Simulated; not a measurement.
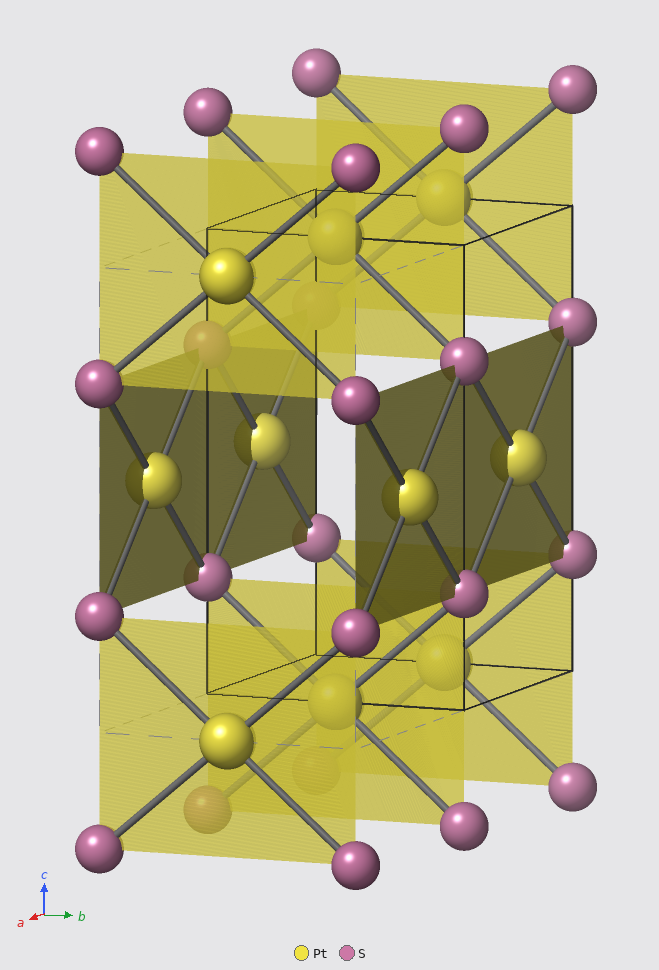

Shown here is a polyhedral view of the crystal, taken slightly off an axis. The drawing covers 2×1×1 cells, and the solid lines enclose one conventional unit cell. Some atoms of the next cells are drawn as well.

PtS, space group P4_2/mmc (No. 131), a = 3.63 Å, b = 3.63 Å, c = 6.14 Å, α = 90.00°, β = 90.00°, γ = 90.00°.

Calculation details: DFT PBE, scalar-relativistic, plane waves, PAW; a 420 eV plane-wave basis, a 10×10×6 sampling of the Brillouin zone, Gaussian smearing of 0.02 eV, no spin polarisation.

### Is it conducting or gapped at this level?

A semiconductor at this level, with a gap of 0.25 eV on the k-mesh (the true edges may lie between mesh points, so the gap can be somewhat smaller).

It goes back to a structure listed in the Materials Project. It was relaxed at fixed volume with DFT PBE, scalar-relativistic, plane waves, PAW.

At this level of theory the cell isn't at rest (stretched, at -6 GPa), so its distances can differ from those at equilibrium, the more so the softer the solid.

Run time: a run of the PBE fixed-volume relaxation behind this (4 atoms in its input) took 45 s on one thread of Arm Neoverse V2, with a peak memory of 0.43 GiB. The host was shared, so the time is rough. The program was a development build.
